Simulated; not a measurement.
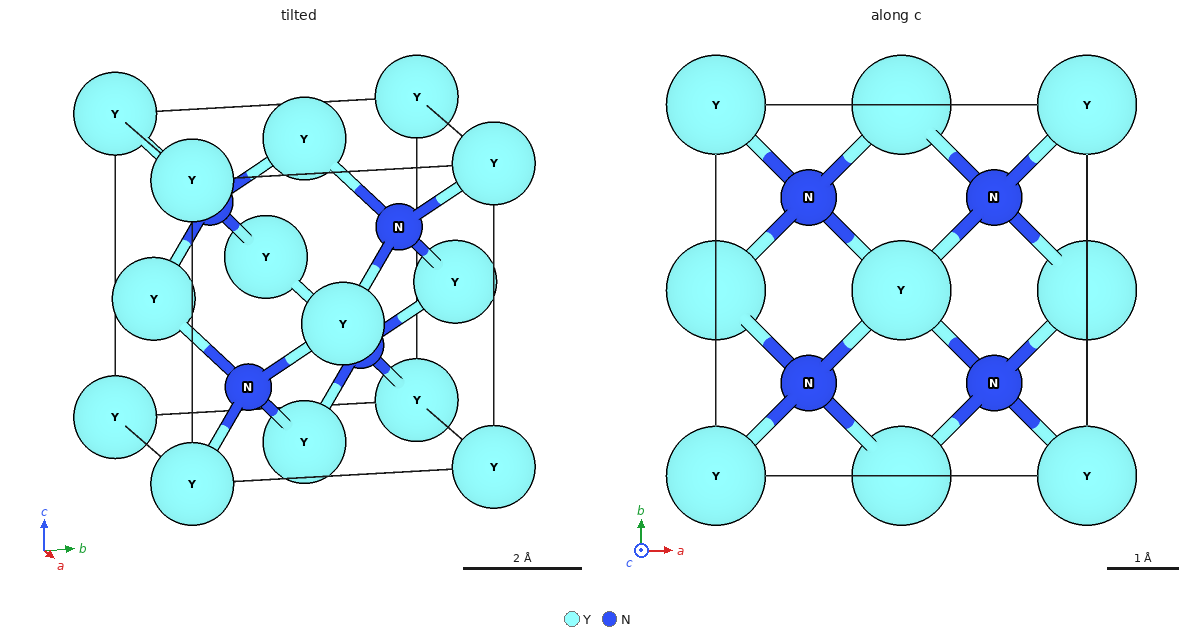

Ball-and-stick model, viewed slightly off an axis and along the c axis. The conventional unit cell is outlined; an atom on or near a face, edge or corner is repeated at each equivalent position. Cell: a = 5.28 Å, b = 5.28 Å, c = 5.28 Å, α = 90.00°, β = 90.00°, γ = 90.00°.

It goes back to a structure listed in the Materials Project. Earlier steps of the study may have refined or changed the cell and positions. It was run through an electronic-structure code as a DFT input.

> Give a description of the structure.

The stoichiometry is YN. Space group F-43m (No. 216), lattice face-centred cubic. The prototype is zinc blende (sphalerite type). The cell holds 8 atoms (4 Y, 4 N), Z = 4. Around each Y lie four N in a tetrahedral arrangement at about 2.3 Å. Each N atom is coordinated by four Y in a tetrahedral arrangement at about 2.3 Å. The bonds build a three-dimensional framework.

Run with an electronic-structure code, DFT PBE, scalar-relativistic, plane waves, PAW and these settings: cutoff 420 eV, k-points about 0.21 Å⁻¹ apart, Gaussian smearing of 0.02 eV, no spin polarisation.

> What does the calculation say: metal or gapped?

A semiconductor at this level, with a gap of 2.06 eV, indirect.

> Give the Bader charge of each element.

Y +1.87 e; N -1.87 e.

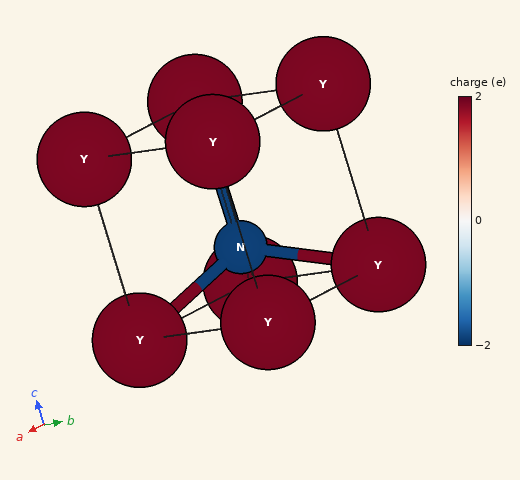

The atoms coloured by those charges. The run's cell of 2 atoms is drawn, so axes and origin can differ from the first picture.

> Are forces and stress small enough to call this relaxed?

Yes. All forces vanish to within 0.01 eV/Å. The pressure is 0.0 GPa, close to zero.

The PBE single point behind this (2 atoms in its input) took 46 s of wall time on one thread of AMD EPYC 7571, with a peak memory of 0.38 GiB. Command: `dft run input.yaml --threads 1 --pin off --max-ram 2560MiB --backend cpu --events-out ev --progress --plain --runs-dir out`. The host was shared, and the program was a development build.
